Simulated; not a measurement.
# ZnS: 7 runs along one coordinate

System: ZnS (F222, 2 atoms in the cell).
Method: DFT r2SCAN, scalar-relativistic, plane waves, PAW, no spin polarisation.

The 7 runs differ only in the geometry, by a strain of the cell at fixed fractional positions. Against run 4, the strain is εxx = −0.97 η and εyy = η. The structure derives from an entry of the Crystallography Open Database.

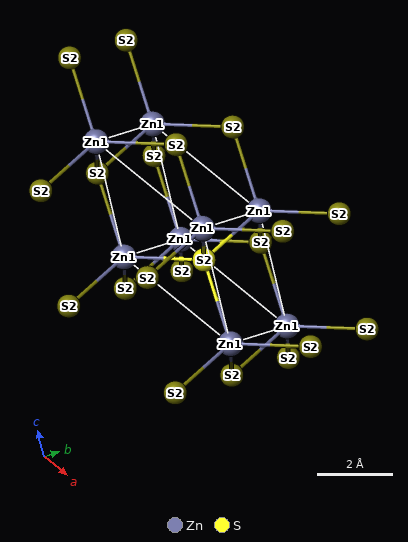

Figure 1. The structure of run 4 (ball-and-stick view of the reduced cell, seen slightly off an axis; neighbours outside the cell are drawn fainter; atoms are numbered from 1 in the order of the input). An atom can appear more than once, as a periodic image.

**Input of run 4**
```yaml
crystal:
  lattice:
    - [0.0, 2.66408025, 2.70465]
    - [2.74521975, 0.0, 2.70465]
    - [2.74521975, 2.66408025, 0.0]
  atoms:
    - { symbol: Zn, position: [0.0, 0.0, 0.0] }
    - { symbol: S, position: [0.75, 0.75, 0.75] }
basis:
  ecutwfc: 500
kpoints:
  mp_grid: { grid: [8, 8, 8] }
hamiltonian:
  xc: r2scan
scf:
  occupations: { method: gaussian, width: 0.05 }
output:
  forces: true
  stress: true
  eigenvalues: true
```

Command:
```bash
dft run input.yaml --threads 1 --pin off --max-ram 2560MiB --backend cpu --events-out ev --progress --plain --runs-dir out
```

Run 3 differs from it as follows:
```diff
-    - [0.0, 2.66408025, 2.70465]
-    - [2.74521975, 0.0, 2.70465]
-    - [2.74521975, 2.66408025, 0.0]
+    - [0.0, 2.63703375, 2.70465]
+    - [2.77226625, 0.0, 2.70465]
+    - [2.77226625, 2.63703375, 0.0]
```

**Results, with one run withheld**

| run | strain parameter η (%) | free energy per atom, from the lowest run given (meV) | pressure (GPa) | gap on the mesh (eV) |
| --- | --- | --- | --- | --- |
| 1 | −2.0305 | 6.35 | −0.86 | 2.53 |
| 2 | −1.5228 | 4.63 | −0.86 | 2.55 |
| 3 | −1.0152 | ? | ? | ? |
| 4 | 0.0000 | 1.06 | −0.86 | 2.60 |
| 5 | 1.0152 | 0.00 | −0.86 | 2.63 |
| 6 | 3.5533 | 1.98 | −0.86 | 2.58 |
| 7 | 5.5838 | 8.33 | −0.86 | 2.51 |

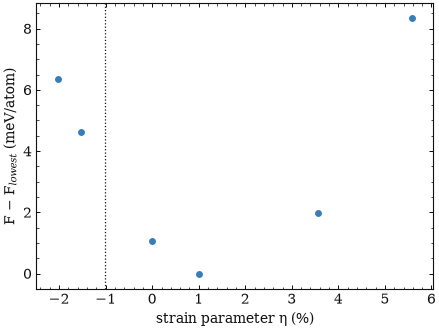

Figure 2. Free energy per atom of the runs given; the dotted line marks run 3.

Fit the runs given and predict run 3.

A cubic polynomial in the coordinate, fitted to the 6 runs given, misses them by under 0.01 meV per atom. With x = η − 1.0998, it reads F = −0.040452 − 0.436 x + 0.51313 x² + 9.2345e-05 x³ (meV per atom). At run 3 it gives 3.18 meV per atom, and the run itself gives 3.17. The fit has its minimum at η = 1.5246 %. The gap on the mesh lies between 2.51 eV (run 7) and 2.63 eV (run 5); run 3 has 2.56 eV. These are gaps of this functional on this mesh, which can miss the band edges; they aren't the measured gap.

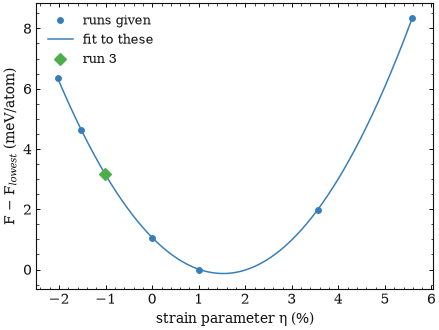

Figure 3. The fit and the withheld run.

**Output, shortened to warnings, some set-up lines, iterations and results (run 3)**
```
Basis set: ecut = 500 eV, 979 PW (Γ), exchange–correlation on 120×120×120 points (64 copies of the dense FFT grid, shifted against one another)
Symmetry: 4 space group operations
k-points: 95 of 512 (time reversal used)
Initial density: superposition of atomic densities (neutral atoms: chi_scale 0, normalization atom), corrected by the library's trained network
[...]
SCF iter   1: F=—  HF=-4233.445049 eV  |F-HF|=—  |Δ(HF+E_count)|=         —  Δρ=1.55e-2  dr2=4.68e-2  dr2_τ=6.36e-3  ethr=1.77e-3  ⟨swp⟩=5.3  Hψ=7391  notcnv=0
SCF iter   2: F=—  HF=-4233.447314 eV  |F-HF|=—  |Δ(HF+E_count)|=   2.27e-3  Δρ=4.57e-3  dr2=8.33e-3  dr2_τ=3.47e-4  ethr=2.60e-4  ⟨swp⟩=2.5  Hψ=3197  notcnv=0
SCF iter   3: F=—  HF=-4233.442161 eV  |F-HF|=—  |Δ(HF+E_count)|=   5.15e-3  Δρ=2.91e-3  dr2=1.38e-3  dr2_τ=8.48e-6  ethr=4.63e-5  ⟨swp⟩=2.0  Hψ=2375  notcnv=0
SCF iter   4: F=—  HF=-4233.442470 eV  |F-HF|=—  |Δ(HF+E_count)|=   3.10e-4  Δρ=2.40e-4  dr2=3.66e-5  dr2_τ=1.92e-6  ethr=7.67e-6  ⟨swp⟩=2.0  Hψ=2844  notcnv=0
SCF iter   5: F=—  HF=-4233.442459 eV  |F-HF|=—  |Δ(HF+E_count)|=   1.12e-5  Δρ=1.14e-4  dr2=4.77e-6  dr2_τ=6.04e-8  ethr=2.03e-7  ⟨swp⟩=2.0  Hψ=1459  notcnv=0
SCF iter   6: F=-4233.442459 eV  HF=-4233.442459 eV  |F-HF|=9.47e-9  |Δ(HF+E_count)|=   5.91e-7  Δρ=7.40e-6  dr2=1.15e-8  dr2_τ=1.84e-9  ethr=5.56e-10  ⟨swp⟩=3.3  Hψ=5463  …
SCF 1 converged in 6 iterations: F = -4233.442459 eV  dr2 = 1.15e-8
SCF converged after 6 iterations
Free energy (F): -4233.442459 eV
Harris-Foulkes:  -4233.442459 eV  (|F-HF|=9.47e-9)
Internal energy: -4233.442459 eV  (E = F + TS)
E sigma→0 (E₀):  -4233.442459 eV
Fermi energy:    6.843937 eV
--- Per-component energies (eV) ---
  E_band       = -2.924994
  E_kinetic    = 237.255721
  E_local      = -2047.519181  (includes V_loc(G=0)·N_el)
  E_nonlocal   = 646.700134
  E_hartree    = 858.777397
  E_xc         = -215.618217
  E_vxc        = -147.990686  (∫ρ·V_xc dr)
  E_paw        = -2460.044410  (= ΣΔE_a)
  E_vpaw       = -416.249086  (= ΣTr[D̂ρ^β])
  E_aug_tail   = -0.000058  (compensation charges beyond the density's cutoff)
  E_vtau       = 7.324150  (kinetic-family band-sum trace: ∫τ·v_τ [+ j·A + Jᵃ·Aᵃ] dr)
  E_ewald      = -1252.701459
  E_core_change = -0.292385  (= ΣΔE_core)
  E_smearing   = -0.000000  (= −TS)
  E_closure    = 0.000000  (closes the sum)
  Σ components = -4233.442459   (vs F -4233.442459, Δ=0.00e0)
--- Forces (eV/Å), atoms counted from 1 ---
  atom   1  Zn     0.00000000     0.00000000     0.00000000
  atom   2  S      0.00000000     0.00000000     0.00000000
  max |Σ_I F_I| component: 0.00e0 eV/Å
--- Stress (GPa, compression-positive) ---
       -2.001616       0.000000       0.000000
        0.000000       0.185123       0.000000
        0.000000       0.000000      -0.762392
  P = ⅓ Tr σ = -0.8596 GPa (-8.596 kbar)
```

Run times: 7 timed runs behind this (r2SCAN single point; inputs of 2 atoms) needed 18 to 19 s of wall time each (median 18 s), on one thread of Arm Neoverse N1. The hosts were shared, and the program was a development build.
